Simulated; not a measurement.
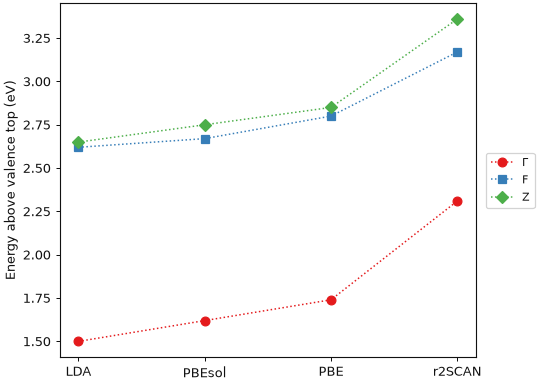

Lowest conduction level at each named k point, counted from the valence-band top at Γ, by several methods on one cell of Zn2SeS, space group R3m (No. 160), 4 atoms in the primitive cell, volume scaled by a factor 0.94; a = 3.828 Å, c = 18.760 Å (hexagonal axes). All runs are without spin-orbit coupling and carry no moments. In reduced coordinates of the cell that was run, F is (0.5, 0.5, 0) and Z is (0.5, 0.5, 0.5). The cell is at 7 GPa in PBE.

> Does r2SCAN shift these levels rigidly from PBE?

The shifts are +0.57 eV at Γ, +0.37 eV at F and +0.51 eV at Z, and at points that aren't plotted +0.41 eV (L): over the named points that both runs hold, a spread of 0.20 eV on a mean of 0.46 eV, so one shift doesn't describe them.

> How do the methods rank at Γ?

From low to high: LDA 1.50, PBEsol 1.62, PBE 1.74, r2SCAN 2.31 eV.

> Do the methods agree on which of these conduction levels is lowest?

Yes: all put it at Γ.

```
method  program  Γ (eV)  F (eV)  Z (eV)
   LDA  unnamed    1.50    2.62    2.65
PBEsol  unnamed    1.62    2.67    2.75
   PBE  unnamed    1.74    2.80    2.85
r2SCAN  unnamed    2.31    3.17    3.36
```

Settings. LDA: built-in PAW, 8×8×8 k mesh, 420 eV cutoff, Fermi-Dirac smearing of 0.05 eV. PBEsol: built-in PAW, 8×8×8 k mesh, 420 eV cutoff, Fermi-Dirac smearing of 0.05 eV. PBE: built-in PAW, 8×8×8 k mesh, 420 eV cutoff, Fermi-Dirac smearing of 0.05 eV. r2SCAN: built-in PAW, 8×8×8 k mesh, 500 eV cutoff, Fermi-Dirac smearing of 0.05 eV.

Spin-orbit coupling is left out, which matters for Se. LDA, GGA and most meta-GGA functionals understate gaps. The cell comes from a database of computed structures, and whether it is the stable form of this composition wasn't checked. LDA, PBEsol and r2SCAN: the PAW data sets were made with another functional. In reduced coordinates of the cell that was run, L is (0.5, 0, 0).

Wall time of the runs with 4 atoms in the input: PBE single point, 10 s on 2 threads; LDA single point, 12 s on 2 threads; r2SCAN single point, 15 s on 2 threads; PBEsol single point, 20 s on one thread. They ran on various AMD EPYC, Arm Neoverse and Intel Xeon processors. Launch command of the longest: `dft run input.yaml --threads 1 --pin off --max-ram 3584MiB --backend cpu --events-out ev --progress --plain --runs-dir out`. The times give a sense of scale, and aren't a controlled comparison. The hosts were shared with other jobs. The program was a development build.
